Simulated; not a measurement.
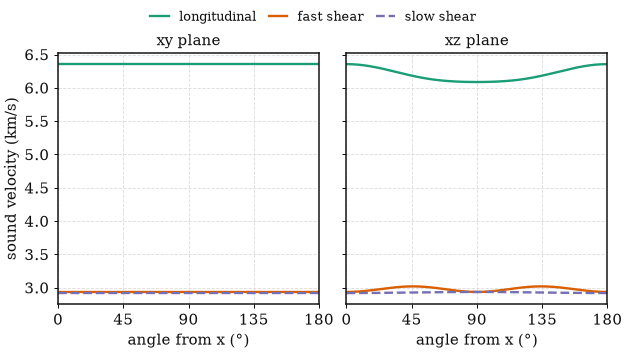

The picture above shows the sound velocities against the direction of travel in the xy and xz planes, from the elastic constants and the density for MgS, space group P6_3mc (No. 186).

The given structure:
```yaml
crystal:
  lattice:
    - [4.03462, 0.00000, 0.00000]
    - [-2.01731, 3.49409, 0.00000]
    - [0.00000, 0.00000, 6.43229]
  atoms:
    - { symbol: S, position: [0.66667, 0.33333, 0.87924] }
    - { symbol: S, position: [0.33333, 0.66667, 0.37924] }
    - { symbol: Mg, position: [0.33333, 0.66667, 0.99575] }
    - { symbol: Mg, position: [0.66667, 0.33333, 0.49575] }
```

Computed with an electronic-structure code: plane-wave DFT, no spin polarisation; elastic constants in Voigt order on the axes of the given cell. Level: PBEsol.

k mesh 6×6×4; occupations fixed; potentials built-in PAW; wave cutoff 420 eV; density cutoff 1680 eV; program settings xc grid level 2, xc grid task forces.

How fast does sound travel along the Cartesian axes?

Answer. Along x the longitudinal wave runs at 6.36 km/s and the transverse ones at 2.94 and 2.92 km/s; along y the longitudinal wave runs at 6.36 km/s and the transverse ones at 2.94 and 2.92 km/s; along z the longitudinal wave runs at 6.09 km/s and the transverse ones at 2.94 and 2.94 km/s; along x + y they run at 6.36, 2.94 and 2.92 km/s (density 2.06 g/cm³).

A run of the PBEsol elastic-constant calculation behind this (4 atoms in its input) needed 70 s (wall time) on 2 threads of Arm Neoverse V2, with a peak memory of 0.42 GiB. Launch command: `dft run input.yaml --threads 2 --pin off --max-ram 5632MiB --backend cpu --events-out ev --progress --plain --runs-dir out`. The host was shared with other jobs. The program was a development build.
